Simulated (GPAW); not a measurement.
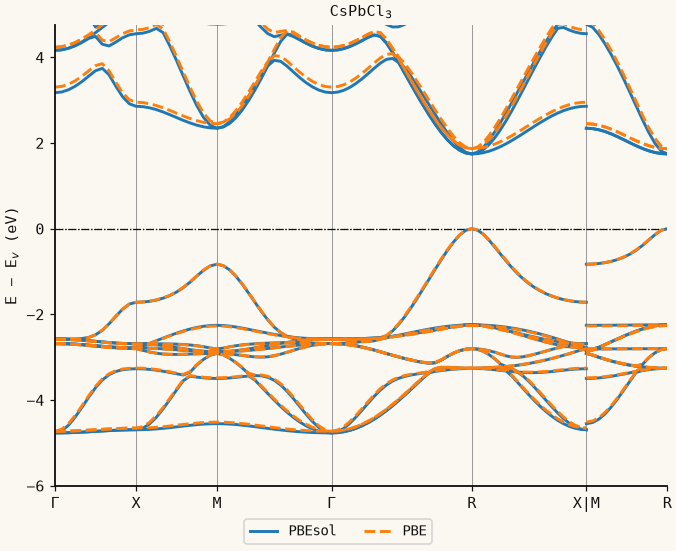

Band structures of cubic perovskite-type CsPbCl₃, space group Pm-3m, 5 atoms in the cell (cubic a = 5.605 Å), by two methods on the same cell. Each is counted from its own valence-band top.

**What changes from one method to the other?**

PBEsol gives a gap of 1.74 eV along the path and PBE gives a gap of 1.86 eV along the path. Over the top 3 filled bands the two differ by 0.01 eV on average.

Settings. PBEsol: PAW data sets generated in the run's folder for this functional, no spin polarisation, no spin-orbit coupling, 5×5×5 k mesh, 600 eV cutoff, Fermi-Dirac smearing of 0.05 eV (GPAW 26.7.0). PBE: PAW data sets generated in the run's folder for this functional, no spin polarisation, no spin-orbit coupling, 4×4×4 k mesh, 600 eV cutoff, Fermi-Dirac smearing of 0.05 eV (GPAW 26.7.0).

Spin-orbit coupling is left out, which matters for Pb. CsPbCl3 is cubic only at high temperature; at room temperature it is distorted.

Wall times with 5 atoms in the input: PBEsol band structure, 7.4 min; PBE band structure, 7.6 min. They ran on one thread of Arm Neoverse V1. The times give a sense of scale, and aren't a controlled comparison. The hosts were shared with other jobs, which can slow a run.
